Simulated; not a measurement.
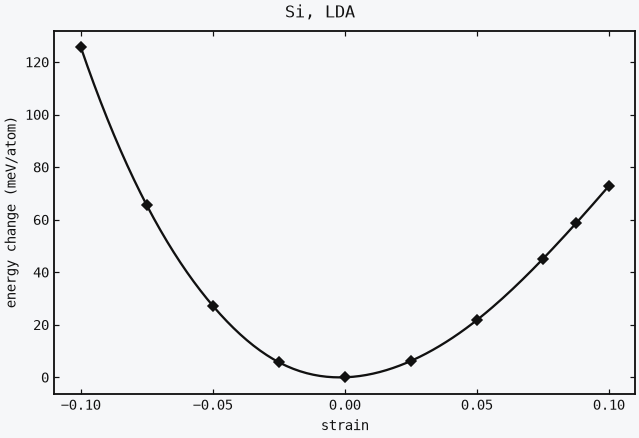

The plot gives the computed energy change against strain for Si, space group Fmmm (No. 69).

Structure:
```yaml
crystal:
  lattice:
    - [4.55214, -2.43471, 0.00000]
    - [4.55214, 2.43471, 0.00000]
    - [0.00000, 0.00000, 5.32765]
  atoms:
    - { symbol: Si, position: [0.50000, 0.50000, 0.77051] }
    - { symbol: Si, position: [0.50000, 0.50000, 0.22949] }
    - { symbol: Si, position: [0.00000, 0.00000, 0.27051] }
    - { symbol: Si, position: [0.00000, 0.00000, 0.72949] }
    - { symbol: Si, position: [0.72622, 0.72622, 0.50000] }
    - { symbol: Si, position: [0.22622, 0.22622, 0.00000] }
    - { symbol: Si, position: [0.27378, 0.27378, 0.50000] }
    - { symbol: Si, position: [0.77378, 0.77378, 0.00000] }
```

How it was computed, with an electronic-structure code: homogeneous strain of a crystal along one Voigt pattern with engineering shear, fractional coordinates fixed, by plane-wave density functional theory with PAW datasets, free energies less that of the undisturbed cell, pressure positive in compression; scalar-relativistic. Level: LDA, no spin polarisation.

wave cutoff 420 eV; k mesh 10×10×8; occupations Gaussian; smearing width 0.15 eV; k shift (0, 0, 0) (mesh steps); start relaxed; strain pattern (0, 0, 1, 0, 0, 0) (xx yy zz yz xz xy with engineering shear).

From this curve and the settings, what does the calculation give for the tensile stress summed over the strain pattern and pressure at the same points?

The tensile stress summed over the strain pattern rises from −32.7 GPa at strain −0.1000 to 12.7 GPa at 0.1000, and changes sign near −0.001. The pressure falls from 16.6 GPa at strain −0.1000 to −8.2 GPa at 0.1000, and changes sign near −0.001.

```tsv
strain	tensile stress summed over the strain pattern (GPa)	pressure (GPa)
-0.1000	-32.7	16.6
-0.0750	-20.4	11.2
-0.0500	-13.0	6.8
-0.0250	-5.6	3.1
0.0000	0.3	-0.1
0.0250	4.9	-2.7
0.0500	8.6	-4.9
0.0750	11.3	-6.7
0.0875	12.1	-7.5
0.1000	12.7	-8.2
```

Time and hardware: 10 of the runs behind this (LDA single point; inputs of 8 atoms) needed 11 to 29 s of wall time each (median 26 s), on 2 threads of Intel Xeon at 2.5 GHz (Skylake/Cascade Lake) or virtual AMD Turin (Zen 5). Launch command: `dft run input.yaml --threads 2 --pin off --max-ram 5120MiB --backend cpu --events-out ev --progress --plain --runs-dir out`. The hosts were shared with other jobs. The program was a development build.
